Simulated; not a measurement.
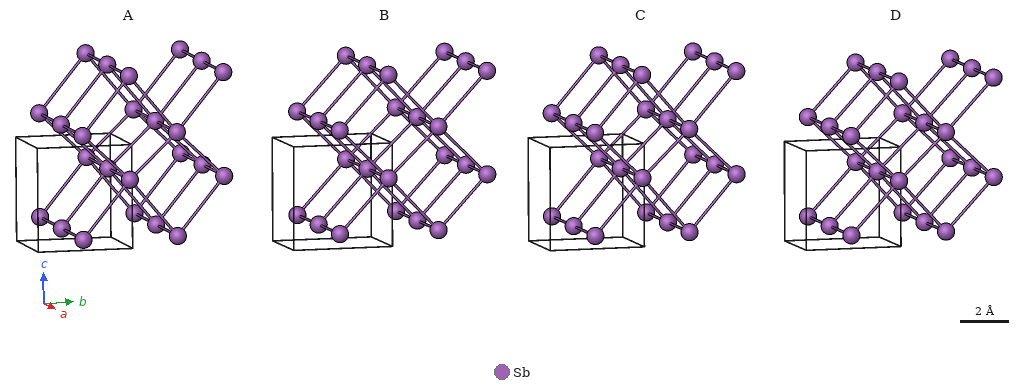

4 geometries from one relaxation of solid Sb (set up in P2_1/m), in shuffled order. The picture is a ball-and-stick view of the cell of the calculation, repeated 2 × 2 × 2 with one cell outlined, seen slightly off an axis.

The run lets cell and atoms move.

The calculation used an electronic-structure code, Kohn-Sham DFT of a periodic cell, HSEsol, built-in PAW. (plane-wave cutoff 420 eV; k-point mesh 5 × 3 × 3; occupations fermi-dirac; smearing width 0.05 eV; no spin polarisation; cell and atoms relaxed; force threshold 0.01 eV/Å; at most 40 steps)

Put them in the order of the run, from the start to the converged end.

Answer. B, D, C, A. They are steps 0, 1, 3, 9, at +70.1 meV per cell of the calculation, +49.9 meV per cell of the calculation, +11.7 meV per cell of the calculation relative to the last. Over 7 accepted moves (9 points after the start) the energy falls by 70.1 meV per cell of the calculation. The largest force component goes from 0.2 to 0.00086 eV/Å. The pressure goes from −2.19 to 0.01 GPa. The line search rejected the trial step at point 4 of the run, counted from 0. At 1 point the geometry stayed and the basis and grid were re-selected for the new cell (energy shift of 0.4 meV per cell of the calculation at most each time). The largest moves relative to the cell, 0.091 Å, are those of Sb atoms. The drawn cell changes as follows: a 3.122 → 3.180 Å (+1.8 %), b 4.348 → 4.161 Å (−4.3 %), c 4.406 → 4.408 Å (0.0 %), β 90.5° → 93.1°; the volume changes by −2.6 %. Near-neighbour distances that change, for instance: Sb–Sb 3.040 → 2.847 Å, Sb–Sb 3.152 → 3.225 Å, Sb–Sb 3.122 → 3.180 Å. Among the angles between lasting bonds that change: Sb–Sb–Sb 87.2° → 80.3°, Sb–Sb–Sb 176.7° → 173.1°, Sb–Sb–Sb 91.3° → 93.9°. The space group stays P2_1/m (No. 11). At step 4 the optimiser overshot: the energy rose above the start, and later steps came back.

Limits of the set-up: the k-point mesh may be coarse for a cell with partly filled bands.

The HSEsol cell relaxation behind this (2 atoms in its input) needed 79 s on one NVIDIA H100 GPU, with 2 threads of AMD EPYC 7R13 (Zen 3). The host was shared, so the time is rough. The program was a development build.
